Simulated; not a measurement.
Consider this structure.

```cif
data_structure
_symmetry_space_group_name_H-M 'P 1'
_symmetry_Int_Tables_number 1
_cell_length_a 5.5051
_cell_length_b 5.5051
_cell_length_c 5.5051
_cell_angle_alpha 90.000
_cell_angle_beta 90.000
_cell_angle_gamma 90.000
_cell_volume 166.84
loop_
_atom_site_label
_atom_site_type_symbol
_atom_site_fract_x
_atom_site_fract_y
_atom_site_fract_z
_atom_site_occupancy
Ga1 Ga 0.00000 0.00000 0.00000 1
P1 P 0.25000 0.75000 0.25000 1
Ga2 Ga 0.00000 0.50000 0.50000 1
P2 P 0.25000 0.25000 0.75000 1
Ga3 Ga 0.50000 0.00000 0.50000 1
P3 P 0.75000 0.75000 0.75000 1
Ga4 Ga 0.50000 0.50000 0.00000 1
P4 P 0.75000 0.25000 0.25000 1
```

What does this file describe?

Its composition is GaP. The structure has F-43m (No. 216) symmetry and a face-centred cubic lattice. The structure is of the kind named zinc blende (sphalerite type). One cell contains 4 Ga, 4 P, 8 atoms in all. The polyhedra are GaP4 tetrahedra; they share corners. The neighbours of Ga are four P in a tetrahedral arrangement at 2.38 Å. P bonds to four Ga in a tetrahedral arrangement at 2.38 Å. The bonds build a three-dimensional framework.

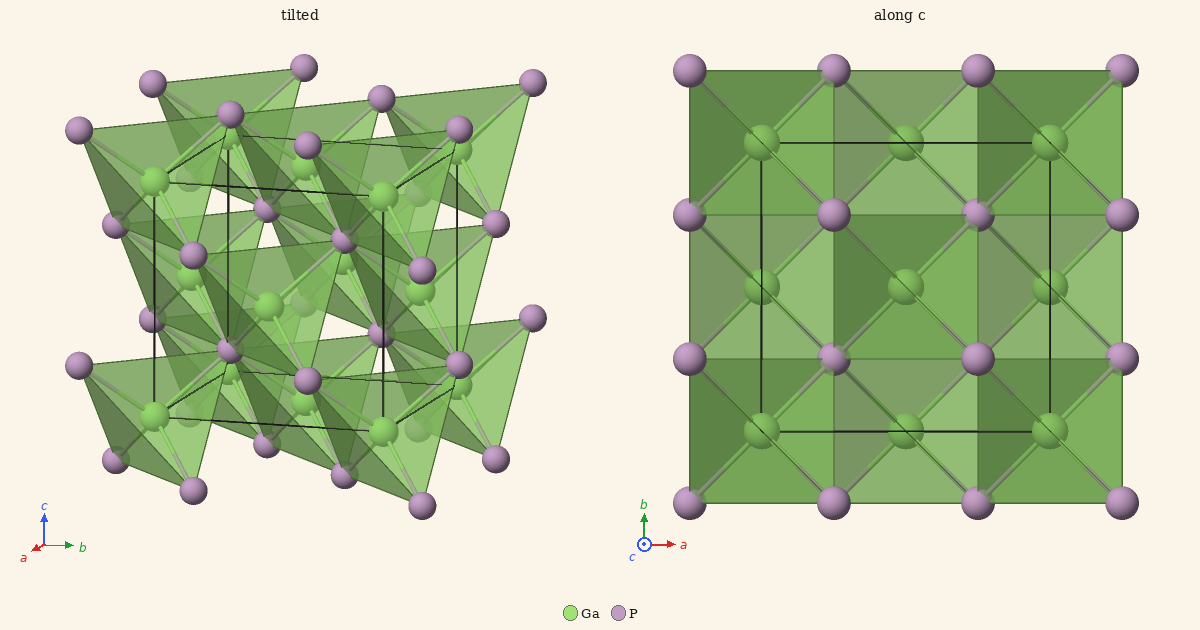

The image is a polyhedral drawing of a crystal, viewed slightly off an axis and along the c axis. The wireframe shows the conventional unit cell. Some neighbours outside the box are added. Colours: gallium green, phosphorus pink.

The initial geometry was a structure as deposited in the Crystallography Open Database. Earlier steps of the study may have refined or changed the cell and positions. An electronic-structure calculation with the program was run on it.

Cost: a run of the PBE single point behind this (8 atoms in its input) took 17 s (wall time) on one thread of Intel Xeon Platinum 8259CL (Skylake/Cascade Lake), with a peak memory of 0.5 GiB. The command was `dft run input.yaml --threads 1 --pin off --max-ram 2560MiB --backend cpu --events-out ev --progress --plain --runs-dir out`. The host was shared with other jobs. The program was a development build.
